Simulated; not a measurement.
## W4CS8: a changed input and its effect

System: W4CS8 (slab, 13 atoms in the cell).
Method of the first run: DFT, PBE, dispersion d3bj, plane waves, PAW, PAW set soft_1, spin-polarised.

The structure derives from an entry of the Crystallography Open Database. Text and figures count atoms from 1; the logs count them from 0 in places.

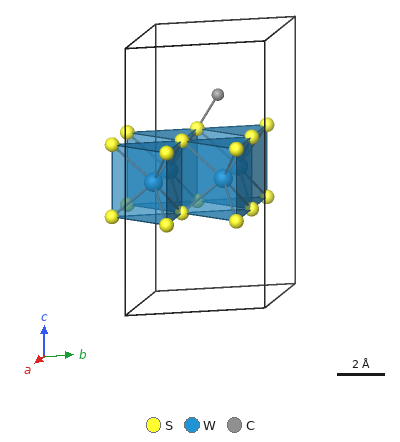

**Figure 1.** The structure (polyhedral view of the cell of the calculation, with the vacuum cut short, seen slightly off an axis; polyhedra are completed across the faces of the cell). An atom can appear more than once, as a periodic image.

### Input, the first run
```yaml
crystal:
  lattice:
    - [6.3190914202, 0.0, 0.0]
    - [-3.1595457101, 5.4724936987, 0.0]
    - [0.0, 0.0, 18.6521286037]
  atoms:
    - { symbol: S, position: [0.1666666666, 0.3333333333, 0.2144527354] }
    - { symbol: S, position: [0.1666666667, 0.8333333333, 0.2144527354] }
    - { symbol: S, position: [0.6666666667, 0.3333333333, 0.2144527354] }
    - { symbol: S, position: [0.6666666667, 0.8333333333, 0.2144527354] }
    - { symbol: W, position: [0.3333333333, 0.1666666667, 0.298950557] }
    - { symbol: W, position: [0.3333333334, 0.6666666667, 0.298950557] }
    - { symbol: W, position: [0.8333333334, 0.1666666667, 0.298950557] }
    - { symbol: W, position: [0.8333333333, 0.6666666667, 0.298950557] }
    - { symbol: S, position: [0.1666666666, 0.3333333333, 0.3834483857] }
    - { symbol: S, position: [0.1666666667, 0.8333333333, 0.3834483857] }
    - { symbol: S, position: [0.6666666667, 0.3333333333, 0.3834483857] }
    - { symbol: S, position: [0.6666666667, 0.8333333333, 0.3834483857] }
    - { symbol: C, position: [0.25, 0.5, 0.4647118318], spin: 2.0 }
basis:
  ecutrho_ratio: 9
kpoints:
  mp_grid: { grid: [6, 6, 1] }
hamiltonian:
  xc: pbe
  pseudopotentials: { kind: paw, paw: { folder: soft_1 } }
  dispersion: d3bj
scf:
  occupations: { method: gaussian, width: 0.05 }
output:
  forces: true
  eigenvalues: true
magnetization:
  spin_polarized: true
efield:
  axis: 3
  dipole_correction: true
  ramp_width: 0.04
```

Launched with:
```bash
dft run input.yaml --threads 4 --pin off --max-ram 12288MiB --backend cpu --events-out ev --progress --plain --runs-dir out
```

Hardware: 4 threads of Arm Neoverse N1, 98 GiB of memory available, shared host.

### Output, shortened to warnings, some set-up lines, iterations and results (the first run)
```
Basis set: ecut = 420 eV, 12639 PW (Γ), exchange–correlation on 128×128×384 points (8 copies of the dense FFT grid, shifted against one another)
Symmetry: 2 space group operations
k-points: 13 of 36 (time reversal used)
Initial density: superposition of atomic densities (neutral atoms: chi_scale 0, normalization atom)
[...]
SCF iter   1: F=—  HF=-49019.398599 eV  |F-HF|=—  |Δ(HF+E_count)|=         —  Δρ=1.56e-2 (↑1.39e-2 ↓1.56e-2)  dr2=5.60e0  dr2_m=1.39e-1  M=2.000 μB ∫|m|=2.039 μB  β_m=1.00  …
SCF iter   2: F=—  HF=-49018.964010 eV  |F-HF|=—  |Δ(HF+E_count)|=   4.35e-1  Δρ=8.98e-3 (↑8.35e-3 ↓8.98e-3)  dr2=2.03e0  dr2_m=1.19e-2  M=2.000 μB ∫|m|=2.059 μB  β_m=1.00  …
SCF iter   3: F=—  HF=-49018.677567 eV  |F-HF|=—  |Δ(HF+E_count)|=   2.86e-1  Δρ=4.29e-3 (↑4.29e-3 ↓4.17e-3)  dr2=3.87e-1  dr2_m=8.49e-4  M=2.000 μB ∫|m|=2.108 μB  β_m=1.00  …
SCF iter   4: F=—  HF=-49018.619831 eV  |F-HF|=—  |Δ(HF+E_count)|=   5.77e-2  Δρ=1.81e-3 (↑1.81e-3 ↓1.79e-3)  dr2=5.40e-2  dr2_m=1.09e-3  M=2.000 μB ∫|m|=2.124 μB  β_m=1.00  …
SCF iter   5: F=—  HF=-49018.616123 eV  |F-HF|=—  |Δ(HF+E_count)|=   3.71e-3  Δρ=5.71e-4 (↑5.59e-4 ↓5.71e-4)  dr2=6.30e-3  dr2_m=1.74e-4  M=2.000 μB ∫|m|=2.119 μB  β_m=1.00  …
SCF iter   6: F=—  HF=-49018.617008 eV  |F-HF|=—  |Δ(HF+E_count)|=   8.85e-4  Δρ=3.10e-4 (↑3.10e-4 ↓2.53e-4)  dr2=1.61e-3  dr2_m=8.99e-5  M=2.000 μB ∫|m|=2.118 μB  β_m=1.00  …
SCF iter   7: F=—  HF=-49018.617879 eV  |F-HF|=—  |Δ(HF+E_count)|=   8.71e-4  Δρ=1.20e-4 (↑1.09e-4 ↓1.20e-4)  dr2=2.98e-4  dr2_m=1.03e-5  M=2.000 μB ∫|m|=2.118 μB  β_m=1.00  …
SCF iter   8: F=—  HF=-49018.617997 eV  |F-HF|=—  |Δ(HF+E_count)|=   1.18e-4  Δρ=6.66e-5 (↑6.19e-5 ↓6.66e-5)  dr2=7.44e-5  dr2_m=3.44e-6  M=2.000 μB ∫|m|=2.117 μB  β_m=1.00  …
SCF iter   9: F=—  HF=-49018.618034 eV  |F-HF|=—  |Δ(HF+E_count)|=   3.71e-5  Δρ=3.35e-5 (↑2.88e-5 ↓3.35e-5)  dr2=1.75e-5  dr2_m=8.08e-7  M=2.000 μB ∫|m|=2.117 μB  β_m=1.00  …
SCF iter  10: F=—  HF=-49018.618041 eV  |F-HF|=—  |Δ(HF+E_count)|=   6.38e-6  Δρ=1.45e-5 (↑1.02e-5 ↓1.45e-5)  dr2=2.70e-6  dr2_m=1.74e-7  M=2.000 μB ∫|m|=2.117 μB  β_m=1.00  …
SCF iter  11: F=—  HF=-49018.618042 eV  |F-HF|=—  |Δ(HF+E_count)|=   1.44e-6  Δρ=5.32e-6 (↑5.32e-6 ↓5.03e-6)  dr2=5.70e-7  dr2_m=1.22e-8  M=2.000 μB ∫|m|=2.117 μB  β_m=1.00  …
SCF iter  12: F=—  HF=-49018.618042 eV  |F-HF|=—  |Δ(HF+E_count)|=   1.06e-7  Δρ=2.88e-6 (↑2.88e-6 ↓2.73e-6)  dr2=1.49e-7  dr2_m=2.74e-9  M=2.000 μB ∫|m|=2.117 μB  β_m=1.00  …
SCF iter  13: F=-49018.618042 eV  HF=-49018.618042 eV  |F-HF|=1.49e-8  |Δ(HF+E_count)|=   1.88e-8  Δρ=1.39e-6 (↑1.31e-6 ↓1.39e-6)  dr2=3.24e-8  dr2_m=1.42e-9  M=2.000 μB …
SCF 1 converged in 13 iterations: F = -49018.618042 eV  dr2 = 3.24e-8
this state was not tested for a lower state beside it, because the mixer in use, unlike msr1, does not test its closes by its own steps (another_mixer; see scf.mixing.algorithm and scf.lower_state_search)
SCF converged after 13 iterations
Magnetization: 2.0000 μB (55.0000 up, 53.0000 down)
Absolute magnetization: 2.1196 μB (∫|ρ↑−ρ↓|, with the PAW one-centre terms)
Spin contamination: 0.0115 ħ² per cell (⟨S²⟩ above its minimum at these occupations)
Per-site moments (μB) at R_I (Å): [(-0.0013040152902601394, 0.9944206241141548), (0.009751498546703454, 0.9944206241995628), (0.01187171797945122, 0.99442062428497), (0.00975149854670344, 0.9944206241995626), (0.09072300299755884, 0.9944206241141548), (0.11472995953415661, 0.9944206241995628), …
Free energy (F): -49018.618042 eV
Harris-Foulkes:  -49018.618042 eV  (|F-HF|=1.49e-8)
Internal energy: -49018.618042 eV  (E = F + TS)
E sigma→0 (E₀):  -49018.618042 eV
Fermi energy:    0.730268 eV
Dipole field:    D = -0.058164 V/Å  (p = -0.207330 e·Å, saw-weighted, corrected)
Work function:   Φ+ = 5.6490 eV   Φ− = 4.5641 eV
Levels:          The Fermi level and band energies are counted from a zero that moves with the ramp; work functions are not
--- Per-component energies (eV) ---
  E_band       = -1960.672086
  E_kinetic    = 2616.241841
  E_local      = -59064.228363  (includes V_loc(G=0)·N_el)
  E_nonlocal   = 201.658118
  E_hartree    = 28332.815614
  E_xc         = -1828.278570
  E_vxc        = -1644.150681  (∫ρ·V_xc dr)
  E_paw        = -39277.870651  (= ΣΔE_a)
  E_vpaw       = -731.784412  (= ΣTr[D̂ρ^β])
  E_aug_tail   = -0.000005  (compensation charges beyond the density's cutoff)
  E_efield     = 0.006030  (sawtooth field / dipole correction)
  E_vefield    = -4.029335  (∫n·V_field dr)
  E_ewald      = 20005.019054
  E_disp       = -3.981110  (pairwise vdW)
  E_smearing   = -0.000000  (= −TS)
  E_closure    = 0.000000  (closes the sum)
  Σ components = -49018.618042   (vs F -49018.618042, Δ=0.00e0)
--- Forces (eV/Å), atoms counted from 1 ---
  atom   1  S      0.00000000    -0.00954410     0.07082149
  atom   2  S      0.00869029    -0.00990327    -0.02327213
  atom   3  S      0.00000000     0.02792980    -0.05092562
  atom   4  S     -0.00869029    -0.00990327    -0.02327213
  atom   5  W      0.33676516    -0.11519165    -0.10165261
  atom   6  W      0.00000000     0.41287799    -0.78277366
[...]
```

For the second run the input was changed thus:
```diff
-    - { symbol: S, position: [0.1666666666, 0.3333333333, 0.2144527354] }
+    - { symbol: S, position: [0.1666666667, 0.3333333333, 0.2144527354] }
-    - { symbol: W, position: [0.3333333334, 0.6666666667, 0.298950557] }
-    - { symbol: W, position: [0.8333333334, 0.1666666667, 0.298950557] }
+    - { symbol: W, position: [0.3333333333, 0.6666666667, 0.298950557] }
+    - { symbol: W, position: [0.8333333333, 0.1666666667, 0.298950557] }
-    - { symbol: S, position: [0.1666666666, 0.3333333333, 0.3834483857] }
+    - { symbol: S, position: [0.1666666667, 0.3333333333, 0.3834483857] }
-    - { symbol: C, position: [0.25, 0.5, 0.4647118318], spin: 2.0 }
+    - { symbol: C, position: [0.1666666667, 0.3333333333, 0.4751550189], spin: 2.0 }
-  ecutrho_ratio: 9
+  ecutwfc: "450 eV"
+  mixing: { algorithm: anderson, beta: 0.7, ndim: 8 }
```

How does the second run compare with the first run?

With the same functional and potentials, the second run lies 24.4 meV per atom lower (other lines of the input change too). The gap on the mesh goes from 0.36 to 0.77 eV. The largest force goes from 0.993 to 0.462 eV/Å. The SCF takes 12 iterations against 13. The irreducible k-points go from 13 to 7. The plane waves at Γ go from 12639 to 13901. On the same kind of shared host the second run took about 0.54 times as long.

### Output, shortened to warnings, some set-up lines, iterations and results (the second run)
```
Basis set: ecut = 450 eV, 13901 PW (Γ), exchange–correlation on 90×90×270 points (8 copies of the dense FFT grid, shifted against one another)
Symmetry: 6 space group operations
k-points: 7 of 36 (time reversal used)
Initial density: superposition of atomic densities (neutral atoms: chi_scale 0, normalization atom)
[...]
SCF iter   1: F=—  HF=-49019.452089 eV  |F-HF|=—  |Δ(HF+E_count)|=         —  Δρ=1.62e-2 (↑1.37e-2 ↓1.62e-2)  dr2=5.74e0  dr2_m=1.41e-1  M=2.000 μB ∫|m|=2.038 μB  β_m=1.00  …
SCF iter   2: F=—  HF=-49019.310568 eV  |F-HF|=—  |Δ(HF+E_count)|=   1.42e-1  Δρ=6.70e-3 (↑6.70e-3 ↓6.10e-3)  dr2=2.26e0  dr2_m=1.79e-2  M=2.000 μB ∫|m|=2.075 μB  β_m=1.00  …
SCF iter   3: F=—  HF=-49019.031100 eV  |F-HF|=—  |Δ(HF+E_count)|=   2.79e-1  Δρ=3.85e-3 (↑3.77e-3 ↓3.85e-3)  dr2=8.11e-1  dr2_m=2.19e-3  M=2.000 μB ∫|m|=2.102 μB  β_m=1.00  …
SCF iter   4: F=—  HF=-49018.936866 eV  |F-HF|=—  |Δ(HF+E_count)|=   9.42e-2  Δρ=1.08e-3 (↑1.08e-3 ↓8.83e-4)  dr2=3.83e-2  dr2_m=3.77e-4  M=2.000 μB ∫|m|=2.120 μB  β_m=1.00  …
SCF iter   5: F=—  HF=-49018.937774 eV  |F-HF|=—  |Δ(HF+E_count)|=   9.08e-4  Δρ=5.12e-4 (↑5.12e-4 ↓4.79e-4)  dr2=3.19e-2  dr2_m=7.63e-5  M=2.000 μB ∫|m|=2.127 μB  β_m=1.00  …
SCF iter   6: F=—  HF=-49018.934826 eV  |F-HF|=—  |Δ(HF+E_count)|=   2.95e-3  Δρ=1.54e-4 (↑1.53e-4 ↓1.54e-4)  dr2=1.57e-3  dr2_m=2.68e-5  M=2.000 μB ∫|m|=2.131 μB  β_m=1.00  …
SCF iter   7: F=—  HF=-49018.935004 eV  |F-HF|=—  |Δ(HF+E_count)|=   1.78e-4  Δρ=7.06e-5 (↑6.17e-5 ↓7.06e-5)  dr2=1.10e-4  dr2_m=1.96e-6  M=2.000 μB ∫|m|=2.132 μB  β_m=1.00  …
SCF iter   8: F=—  HF=-49018.935075 eV  |F-HF|=—  |Δ(HF+E_count)|=   7.15e-5  Δρ=1.54e-5 (↑1.38e-5 ↓1.54e-5)  dr2=5.80e-6  dr2_m=3.07e-7  M=2.000 μB ∫|m|=2.132 μB  β_m=1.00  …
SCF iter   9: F=—  HF=-49018.935086 eV  |F-HF|=—  |Δ(HF+E_count)|=   1.10e-5  Δρ=5.64e-6 (↑5.20e-6 ↓5.64e-6)  dr2=9.54e-7  dr2_m=4.28e-8  M=2.000 μB ∫|m|=2.132 μB  β_m=1.00  …
SCF iter  10: F=—  HF=-49018.935086 eV  |F-HF|=—  |Δ(HF+E_count)|=   1.97e-7  Δρ=3.72e-6 (↑3.72e-6 ↓3.44e-6)  dr2=8.24e-7  dr2_m=4.28e-9  M=2.000 μB ∫|m|=2.132 μB  β_m=1.00  …
SCF iter  11: F=—  HF=-49018.935086 eV  |F-HF|=—  |Δ(HF+E_count)|=   7.53e-8  Δρ=1.58e-6 (↑1.56e-6 ↓1.58e-6)  dr2=1.32e-7  dr2_m=1.11e-9  M=2.000 μB ∫|m|=2.132 μB  β_m=1.00  …
SCF iter  12: F=-49018.935086 eV  HF=-49018.935086 eV  |F-HF|=1.38e-10  |Δ(HF+E_count)|=   8.40e-9  Δρ=4.94e-7 (↑4.94e-7 ↓3.68e-7)  dr2=5.04e-9  dr2_m=2.72e-10  M=2.000 μB …
SCF 1 converged in 12 iterations: F = -49018.935086 eV  dr2 = 5.04e-9
this state was not tested for a lower state beside it, because the mixer in use, unlike msr1, does not test its closes by its own steps (another_mixer; see scf.mixing.algorithm and scf.lower_state_search)
SCF converged after 12 iterations
Magnetization: 2.0000 μB (55.0000 up, 53.0000 down)
Absolute magnetization: 2.1353 μB (∫|ρ↑−ρ↓|, with the PAW one-centre terms)
Spin contamination: 0.0109 ħ² per cell (⟨S²⟩ above its minimum at these occupations)
Per-site moments (μB) at R_I (Å): [(-0.00499558789368131, 0.9944206242557341), (0.01163582027960687, 0.9944206242557341), (0.011635820279606895, 0.9944206242557341), (0.011635820279606867, 0.9944206242557341), (0.10150583277963934, 0.9944206242557341), (0.10150583277963945, 0.9944206242557341), …
Free energy (F): -49018.935086 eV
Harris-Foulkes:  -49018.935086 eV  (|F-HF|=1.38e-10)
Internal energy: -49018.935086 eV  (E = F + TS)
E sigma→0 (E₀):  -49018.935086 eV
Fermi energy:    0.422230 eV
Dipole field:    D = -0.075935 V/Å  (p = -0.270677 e·Å, saw-weighted, corrected)
Work function:   Φ+ = 6.1597 eV   Φ− = 4.7434 eV
Levels:          The Fermi level and band energies are counted from a zero that moves with the ramp; work functions are not
--- Per-component energies (eV) ---
  E_band       = -1973.347734
  E_kinetic    = 2616.760821
  E_local      = -58795.237704  (includes V_loc(G=0)·N_el)
  E_nonlocal   = 201.401675
  E_hartree    = 28192.845867
  E_xc         = -1828.326393
  E_vxc        = -1644.172472  (∫ρ·V_xc dr)
  E_paw        = -39277.900220  (= ΣΔE_a)
  E_vpaw       = -731.800197  (= ΣTr[D̂ρ^β])
  E_aug_tail   = 0.000605  (compensation charges beyond the density's cutoff)
  E_efield     = 0.010277  (sawtooth field / dipole correction)
  E_vefield    = -5.995202  (∫n·V_field dr)
  E_ewald      = 19875.477317
  E_disp       = -3.967333  (pairwise vdW)
  E_smearing   = -0.000000  (= −TS)
  E_closure    = 0.000000  (closes the sum)
  Σ components = -49018.935086   (vs F -49018.935086, Δ=0.00e0)
--- Forces (eV/Å), atoms counted from 1 ---
  atom   1  S      0.00000000    -0.00000000     0.11130345
  atom   2  S     -0.02570430    -0.01484039    -0.03345655
  atom   3  S      0.00000000     0.02968077    -0.03345655
  atom   4  S      0.02570430    -0.01484039    -0.03345655
  atom   5  W      0.36312598    -0.20965088    -0.19459525
  atom   6  W      0.00000000     0.41930177    -0.19459525
[...]
```

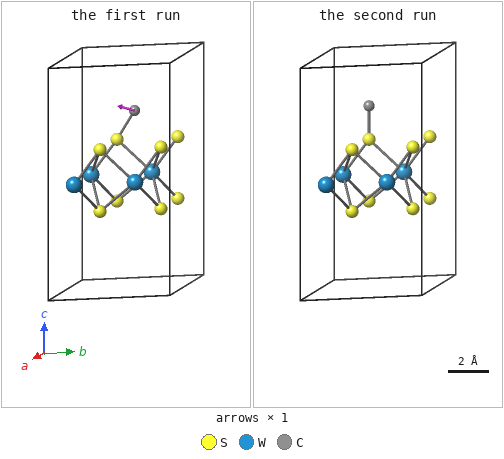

**Figure 2.** The two input geometries at one scale (ball-and-stick view of the cell of the calculation, with the vacuum cut short, seen slightly off an axis). The pink arrows on the first give the shifts of the atoms relative to the cell, at true length. The C atom moves most: 0.93 Å. W and S stay in place. The cell stays as it was. Among the contacts that change: C–S 1.769 → 1.711 Å.

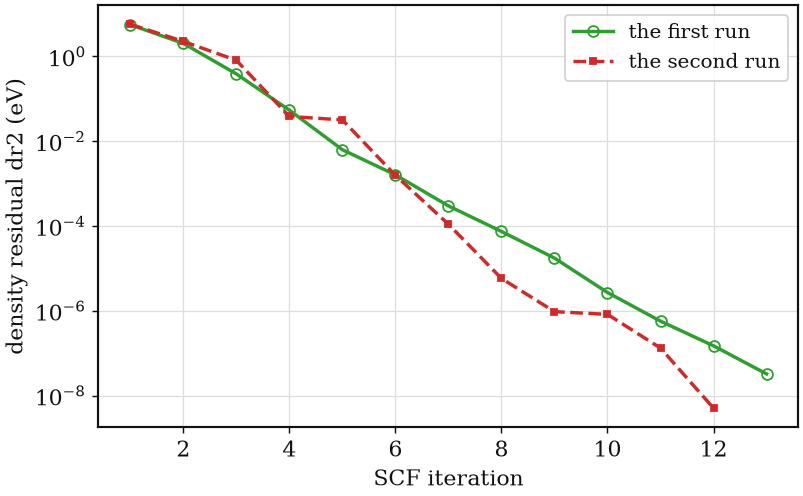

**Figure 3.** Convergence of the two runs: density residual dr2 against the SCF iteration. The first run takes 13 iterations in all, and the second run takes 12.

### The two runs side by side

```tsv
quantity	the first run	the second run
outcome	converged	converged
free energy per atom (eV)	−3770.6629	−3770.6873
gap on the mesh (eV)	0.36	0.77
net moment of the cell (μB)	2.00	2.00
absolute moment of the cell (μB)	2.12	2.14
largest force (eV/Å)	0.993	0.462
SCF iterations	13	12
irreducible k-points	13	7
plane waves at Γ	12639	13901
wall time (shared host)	83 s	45 s
```

For both runs: Warnings: no lower state was ruled out. Spin–orbit coupling is left out, which matters for W.
